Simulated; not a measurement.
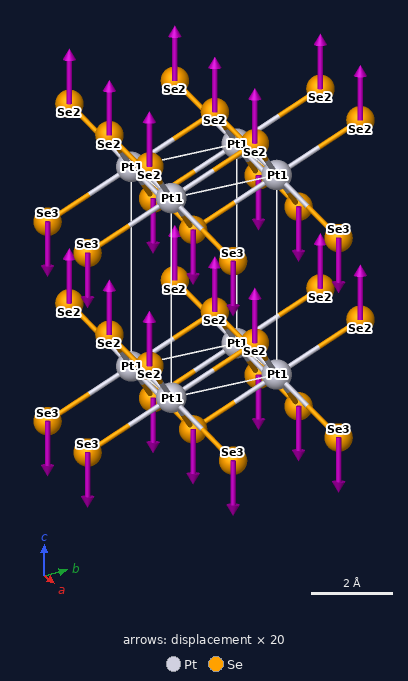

This is a relaxation of crystalline PtSe₂ (set up in P-3m1) (coarse preliminary run). The starting structure is drawn; purple arrows show the displacements (the part carried along by the change of the cell is left out), 20 times their true length.

The picture is a ball-and-stick view of the cell of the calculation, seen slightly off an axis.

These are results of DFT PBE+D3(BJ), scalar-relativistic, plane waves, PAW, not measurements. Set-up: plane-wave cutoff 420 eV; k-point mesh 6 × 6 × 4; occupations gaussian; smearing width 0.1 eV; no spin polarisation; cell and atoms relaxed; force threshold 0.05 eV/Å; at most 80 steps.

Describe the change and its energy.

The largest moves relative to the cell, 0.070 Å, are those of Se2 and Se3. Se2 goes along +c. Pt stays in place. The drawn cell changes as follows: a = b 3.724 → 3.764 Å (+1.1 %), c 5.062 → 4.865 Å (−3.9 %); the volume changes by −1.8 %. Near-neighbour distances that change, for instance: Pt1–Se2 2.495 → 2.526 Å. The space group stays P-3m1 (No. 164). Over 3 accepted moves (4 points after the start) the energy falls by 16.6 meV per atom. Largest force component: 0.6 eV/Å at the start, 0.0069 eV/Å at the end. The pressure goes from 3.49 to −0.03 GPa. The SCF was repeated once at an unchanged geometry on a basis and grid sized afresh for the cell, which shifted the energy by 0.1 meV per atom at most.

Timing: a run of the PBE+D3(BJ) cell relaxation behind this (3 atoms in its input) took 11 s on one thread of AMD EPYC 7R43 (Zen 3). The command was `dft run input.yaml --threads 1 --pin off --max-ram 2560MiB --backend cpu --events-out ev --progress --plain --runs-dir out`. The host was shared, so the time is rough. The program was a development build.
